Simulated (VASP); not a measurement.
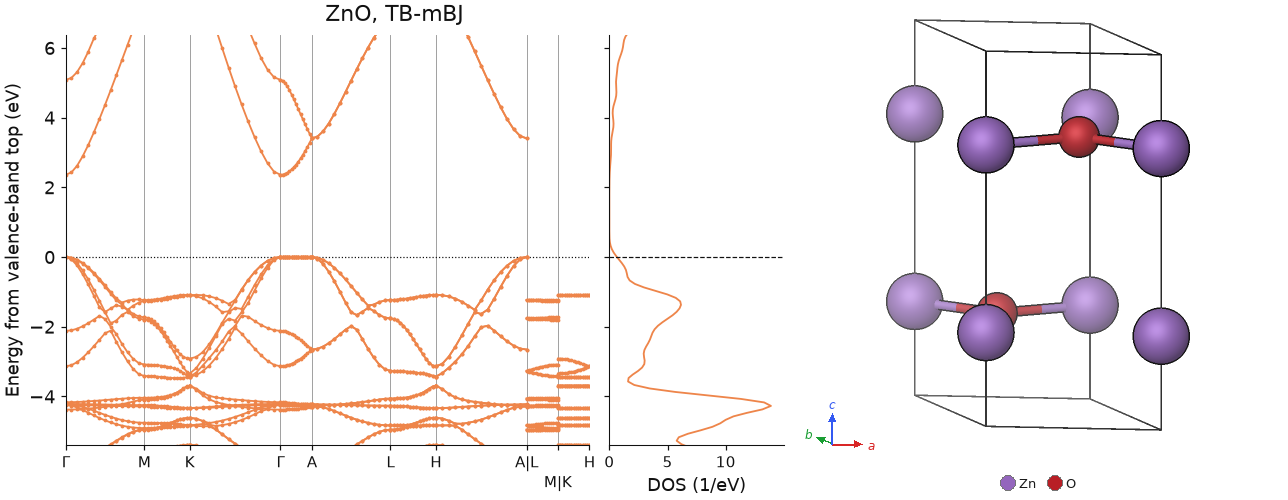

Band structure and density of states, beside the structure. Energies are counted from the top of the valence band. The DOS curve is built from the levels of the k mesh with Gaussians 0.55 eV wide, which also blur the band edges; ripples of that width can come from the mesh.

Structure: ZnO, space group P6_3/mmc, 4 atoms in the cell; a = 3.288 Å, c = 7.130 Å (hexagonal axes).

VASP 6.6.1; TB-mBJ, VASP PAW PBE potentials, release 64 (Zn, O), no spin polarisation, no spin-orbit coupling, 10×10×4 k mesh, 520 eV cutoff, Gaussian smearing of 0.02 eV.

> Is there a gap? Give its size, its kind and where the band edges lie.

The material is gapped. The gap along this path is 2.36 eV and direct: both edges lie at Γ.

> What are the direct gaps at Γ and A?

The direct gaps are 2.36 eV at Γ and 3.40 eV at A.

> Where is the tallest peak of the filled states in the window?

Within the window shown, the tallest peak of the filled states lies 4.3 eV under the valence-band top, at about 14 states per eV and cell.

The PAW data sets were made with another functional. This is a model potential built to give gaps, with no total energy. The usual form of ZnO is wurtzite.

Cost: the TB-mBJ band structure behind this (4 atoms in its input) needed 3.1 min (wall time) on one MPI rank of Intel Xeon 6975P-C (Granite Rapids). The command was `mpirun -np 1 vasp_std > vasp.out`. The host was shared with other jobs.
